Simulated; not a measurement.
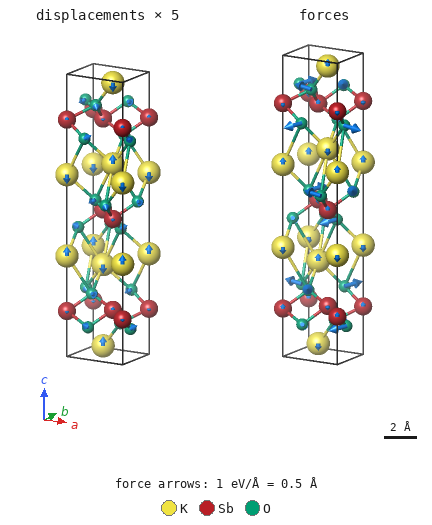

Left: crystalline KSbO$_{3}$ (set up in R-3) in its unrelaxed database cell, with blue arrows for the displacements applied to it (without the part that the change of the cell carries along). Right: the displaced structure with the computed forces. Besides, the cell is strained by +6.7 % along c and −2.3 % across it (volume +1.9 %). Style: ball-and-stick. Shown: the conventional cell (3 times the calculation's cell), slightly off an axis. Lengths and directions refer to the drawn axes.

Level of theory: DFT r2SCAN, scalar-relativistic, plane waves, PAW. (plane-wave cutoff 500 eV; k-point mesh 6 × 6 × 6; occupations gaussian; smearing width 0.02 eV; no spin polarisation)

Q: Where do the forces point?

A: Atoms are displaced by up to 0.12 Å (root mean square over those that move 0.10 Å) relative to the cell. No relaxation follows. It costs 65.0 meV per atom. Pressure: 2.4 GPa before, 1.5 GPa after. The principal stresses (compression positive) are 4.3 GPa along c and 0.1 GPa across it. The largest forces, 2.6 eV/Å, act on 6 O atoms of the calculation's cell. The forces point partly back along the displacements (cosine −0.67). The gap on the k-mesh: 2.65 eV before, 2.79 eV after. Near-neighbour distances before and after: K–O 2.968 → 3.282 Å, O–Sb 1.957 → 2.032 Å, K–O 2.464 → 2.396 Å, O–Sb 2.095 → 2.037 Å. The space group stays R-3 (No. 148).

Time and hardware: of two timed runs behind this (r2SCAN single point; inputs of 10 atoms), the shorter took 45 s of wall time and the longer 55 s, on 2 threads of Arm Neoverse N1. Launch command: `dft run input.yaml --threads 2 --pin off --max-ram 3584MiB --backend cpu --events-out ev --progress --plain --runs-dir out`. The hosts were shared, so the times are rough. The program was a development build.
